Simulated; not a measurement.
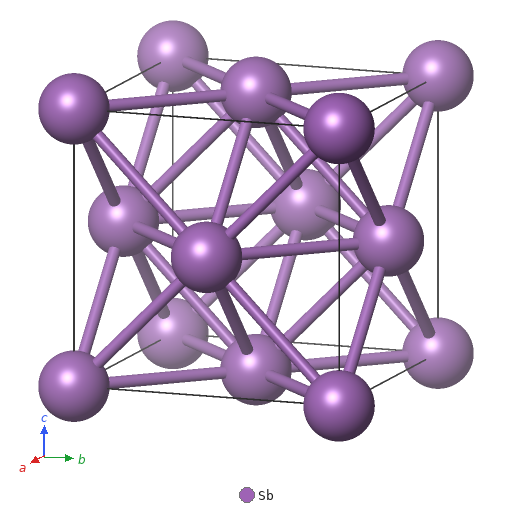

System: Sb, space group Fm-3m (No. 225). The picture shows the conventional cell.

The given structure:
```cif
data_structure
_symmetry_space_group_name_H-M 'P 1'
_symmetry_Int_Tables_number 1
_cell_length_a 3.2598
_cell_length_b 3.2598
_cell_length_c 3.2598
_cell_angle_alpha 60.000
_cell_angle_beta 60.000
_cell_angle_gamma 60.000
_cell_volume 24.49
loop_
_atom_site_label
_atom_site_type_symbol
_atom_site_fract_x
_atom_site_fract_y
_atom_site_fract_z
_atom_site_occupancy
Sb1 Sb 0.00000 0.00000 0.00000 1
```

One of the inputs:
```
crystal:
  lattice:
    - [0.0, 2.305, 2.305]
    - [2.305, 0.0, 2.305]
    - [2.305, 2.305, 0.0]
  atoms:
    - { symbol: Sb, position: [0.0, 0.0, 0.0] }
kpoints:
  mp_grid: { grid: [14, 14, 14] }
  band_path:
    path:
      - [0.0, 0.0, 0.0]
      - [0.5, 0.0, 0.5]
      - [0.625, 0.25, 0.625]
      - [0.375, 0.375, 0.75]
      - [0.0, 0.0, 0.0]
      - [0.5, 0.5, 0.5]
      - [0.5, 0.25, 0.75]
      - [0.5, 0.0, 0.5]
    npoints: 14
scf:
  occupations: { method: fermi_dirac, width: 0.03 }
hamiltonian:
  xc: pbesol
  pseudopotentials: { kind: paw }
output:
  forces: true
  stress: true
  eigenvalues: true
  efg: { contact_densities: true }
  populations: true
  bader: true
  dos: { projected: true, de: 0.2, e_range: [-14, 8] }
  write_density: true
  write_potential: true
  elf: true
  volumetric_format: npy
```

Launched with:
```bash
dft run input.yaml --threads 1 --pin off --max-ram 3072MiB --backend cpu --events-out ev --progress --plain --runs-dir out
```

Method: periodic Kohn-Sham DFT of a crystal at fixed atoms, scaled to the stated factor times the given cell; pressure positive in compression. Level: PBEsol.

- method: frozen-core PAW
- relativity: scalar
- k mesh: 14×14×14
- occupations: Fermi–Dirac
- smearing width: 0.03 eV
- wave cutoff: 420 eV
- PAW set: soft_2

V(given) is 24.49 Å³/atom.

What does the calculation give for the pressure against V/V(given)? The V/V(given) takes the values 0.94, 0.96, 0.98, 0.99, 1.00, 1.01, 1.02, 1.04, 1.06.

The pressure falls from 11.5 GPa at V/V(given) 0.94 to 0.5 GPa at 1.06.

```
V/V(given)  pressure (GPa)
      0.94            11.5
      0.96             9.2
      0.98             7.0
      0.99             6.0
      1.00             5.1
      1.01             4.2
      1.02             3.4
      1.04             1.8
      1.06             0.5
```

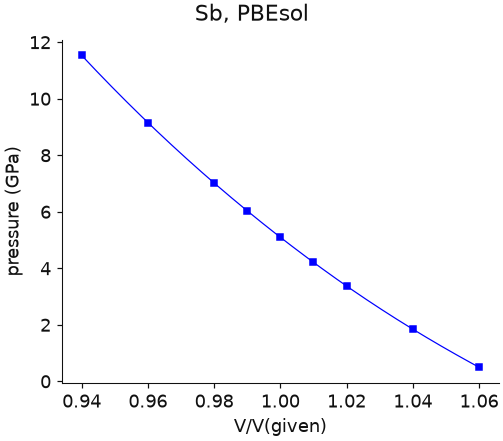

Limits of the calculation: PAW files made with PBE; no spin-orbit coupling on heavy atoms; the volumes run don't bracket the minimum of the energy, so any equilibrium value is extrapolated.

Time and hardware: 9 timed runs behind this took 2.4 to 8.1 s of wall time each (median 3 s), on one thread of various Arm Neoverse and Intel Xeon processors. The hosts were shared, and the program was a development build.
